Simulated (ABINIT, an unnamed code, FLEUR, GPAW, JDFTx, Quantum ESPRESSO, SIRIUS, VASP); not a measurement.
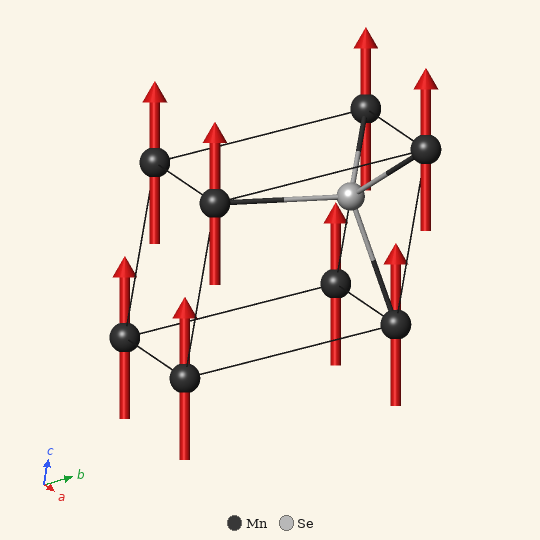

MnSe, zinc blende type, space group F-43m (No. 216), a = 5.820 Å, b = 5.820 Å, c = 5.820 Å, α = 90.00°, β = 90.00°, γ = 90.00°. The run's cell of 2 atoms, with the site moments from GPAW (PAW data 1.2.1) as arrows (above 0.25 μB; red up, blue down). The cell is a structure as deposited in the Crystallography Open Database.

One fixed geometry in eight programs or potential sets. Alike in all runs: functional PBE; k mesh 8 × 8 × 8 on the run's cell of 2 atoms; occupations fermi-dirac, width 0.05 eV; collinear spin, ferromagnetic start; no spin-orbit coupling. All runs are metallic. A dash marks a pressure that wasn't computed or isn't reliable.

| program | pressure (GPa) | net moment (μB per cell of 2) |
| --- | --- | --- |
| GPAW (PAW data 1.2.1) | 2.7 | 4.88 |
| JDFTx (PseudoDojo 0.5 standard) | ? | ? |
| FLEUR (all-electron) | - | 4.89 |
| SIRIUS (PseudoDojo 0.4.1 standard) | 3.1 | 4.92 |
| VASP (PBE potentials, release 64 Se, Mn_pv) | 2.7 | 4.88 |
| unnamed-code LAPW (all-electron) | 2.6 | 4.89 |
| ABINIT (JTH PAW PBE v2.0) | 2.8 | 4.89 |
| Quantum ESPRESSO (SSSP 1.3 efficiency) | 2.8 | 4.89 |

### Estimate the row of JDFTx (PseudoDojo 0.5 standard).

A pressure of 3.1 GPa and a moment of 4.92 μB. The other rows span 2.6 to 3.1 GPa and 4.88 to 4.92 μB.

Plane-wave pressures hold the error of each finite cutoff. Each run keeps the magnetic state that it reached from a ferromagnetic start.

Caveat: semilocal functionals without U can turn such compounds, often antiferromagnetic insulators, into metals; only a ferromagnetic start was run, and an antiferromagnetic order may lie lower in energy; a cell with one magnetic atom can't hold antiferromagnetic order, which such compounds often take.

Time and hardware:

|  | GPAW | JDFTx | FLEUR | SIRIUS | VASP | unnamed code | ABINIT | Quantum ESPRESSO |
| --- | --- | --- | --- | --- | --- | --- | --- | --- |
| wall time | - | - | - | - | - | 25 s | - | - |
| run on | 1 thread | 1 thread | 1 thread | 1 thread | 1 core | 2 threads | 1 thread | 2 threads |
| processor | Intel Xeon 6975P-C (Granite Rapids) | Arm Neoverse V1 | Arm Neoverse V1 | Arm Neoverse N1 | AMD EPYC 7R43 (Zen 3) | Intel Xeon Platinum 8259CL (Skylake/Cascade Lake) | Arm Neoverse V1 | AMD EPYC 9R45 (Zen 5) |
| launch command | `OMP_NUM_THREADS=1 python run.py` | `jdftx -c 1 -i MnSe.in -o MnSe.out` | `inpgen -f crystal.txt -profile fastHighL; fleur_MPI` | several commands | `mpirun -np 1 vasp_std > vasp.out` | `dft run input.yaml --threads 2 --pin off --max-ram 5120MiB --backend cpu --events-out ev --progress --plain --runs-dir out` | `abinit run.abi > log 2>&1` | `OMP_NUM_THREADS=2 pw.x -in pw.in > pw.out` |

Time is that of a single run on a shared host, so it is rough. A time includes anything else that the run computed. The unnamed code was a development build. Quantum ESPRESSO was version 7.5.
